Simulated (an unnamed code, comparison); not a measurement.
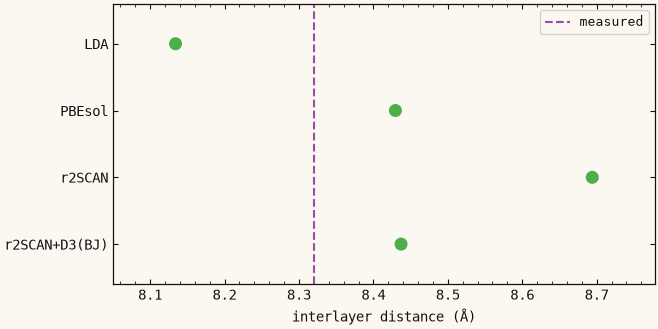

**Figure.** Spacing of planes at 1/3 of the repeat across c, the (0 0 3) spacing by several levels of theory beside the measured value for InSe (rhombohedral gamma), space group R3m (No. 160).

The measurement: earlier experiment.

Settings: LDA: 420 eV, k mesh 12×12×12, own relaxed cell; PBEsol: 420 eV, k mesh 12×12×12, own relaxed cell; r2SCAN: 500 eV, k mesh 9×9×9, own relaxed cell; r2SCAN+D3(BJ): 500 eV, k mesh 9×9×9, own relaxed cell.

The measured value is 8.32 Å. About equally near: PBEsol; r2SCAN+D3(BJ). From nearest to farthest: PBEsol 8.430 (+1.3 %); r2SCAN+D3(BJ) 8.437 (+1.4 %); LDA 8.134 (−2.2 %); r2SCAN 8.694 (+4.5 %) (values in Å). The measurement lies within the span of the levels.

Calculation (unnamed code): density functional and related methods for the ideal system with static nuclei, beside a published experiment.

Note: measured value quoted from an earlier experiment; about the measurement: Literature experimental value used as DFT input; about the measurement and the calculation: same quantity: three layers per hexagonal c, so the repeat is c/3; the row named layer gives c/6, half of a full Se–In–In–Se layer repeat.

Notes kept with the whole set of runs made for this paper; some concern runs or levels that aren't shown here:
- Warning in the output of r2SCAN+D3(BJ) probe on 6×6×6, r2SCAN+D3(BJ) relax on 9×9×9, r2SCAN+D3(BJ) tight on 9×9×9: Warning: the engine holds no damping parameters fitted to this dispersion correction and functional, so the run takes those fitted to r2scan beside the three-body term, which d3bj leaves out (hamiltonian.dispersion, under Limitations)
- Levels not marked +SOC leave out spin-orbit coupling, which matters for the bands of elements this heavy.
- The runs used are flagged as follows: the dispersion damping is borrowed from a related functional (r2SCAN+D3(BJ) probe on 6×6×6, r2SCAN+D3(BJ) relax on 9×9×9, r2SCAN+D3(BJ) tight on 9×9×9).
- A check of the database entry that serves as start cell says: c about 1.5 % long. It is no reference to that extent; relaxed levels don't depend on it.
- Plain PBE (with or without D3, U or spin-orbit coupling) is not among the levels shown.

Wall time of the runs with 4 atoms in the input, where recorded: LDA single point, 2.1 s on 4 threads; PBEsol single point, 4.7 s on 2 threads; r2SCAN+D3(BJ) single point, 8.5 s on 4 threads; r2SCAN cell relaxation, 29 s on 4 threads; r2SCAN+D3(BJ) cell relaxation (2 runs), 98 s to 1.9 min each on 4 threads; LDA cell relaxation, 2.1 min on 4 threads; PBEsol cell relaxation, 3.6 min on 2 threads. They ran on various AMD EPYC, Arm Neoverse and Intel Xeon processors. Launch command of the longest: `dft run input.yaml --threads 2 --pin off --max-ram 5120MiB --backend cpu --events-out ev --progress --plain --runs-dir out`. Each time covers all that its run computed. The hosts were shared, and the unnamed code was a development build.
